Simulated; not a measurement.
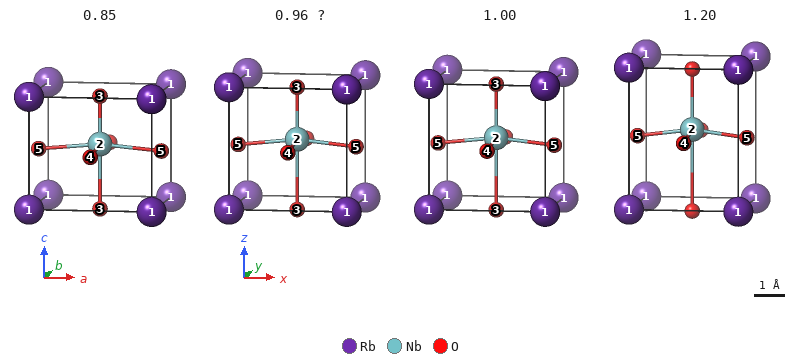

A scan of a crystal of RbNbO$_{3}$ (P4mm): the ratio of the cell's length along z to its lengths across, counted as 1 for the reference, is changed at fixed volume (a c/a path), with the atoms kept at their fractional coordinates. x, y and z are the Cartesian axes of the input. Style: ball-and-stick. Shown: the cell of the calculation, along the b axis, with a slight tilt.

These are results of DFT PBE, scalar-relativistic, plane waves, PAW, not measurements. Settings: plane-wave cutoff 420 eV; k-point mesh 8 × 8 × 8; occupations gaussian; smearing width 0.05 eV; no spin polarisation. Energies (free energies at the smearing named) are counted from the cell as listed in its source, which wasn't relaxed.

```
axial ratio over its reference value  E − E(ref) (meV/atom)
                                0.85                  210.0
                                0.92                   47.9
                                0.96                      ?
                                1.00                    0.0
                                1.10                   69.2
                                1.20                  231.9
```

> Fill in the missing row.

A straight line between the two neighbours gives 24.0 meV/atom. A cubic through the four nearest rows (0.85, 0.92, 1.00, 1.10) gives, with Lagrange weights, (−0.0853)(210.0) + (0.6111)(47.9) + (0.5133)(0.0) + (−0.0391)(69.2) = 8.7 meV/atom. The calculation gives 9.5 meV/atom, so the cubic is 0.8 meV/atom too low and the straight line 14.5 meV/atom too high, as the curve bends upwards here.

The whole profile:

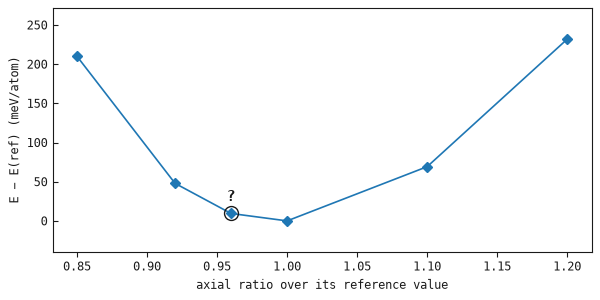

Cost: 6 of the runs behind this (PBE single point; inputs of 5 atoms) took 14 to 18 s of wall time each (median 15 s), on one thread (processor not recorded). Launch command: `dft run input.yaml --threads 1 --pin off --max-ram 1228MiB --backend cpu --events-out ev --progress --plain --runs-dir out`. The program was a development build.
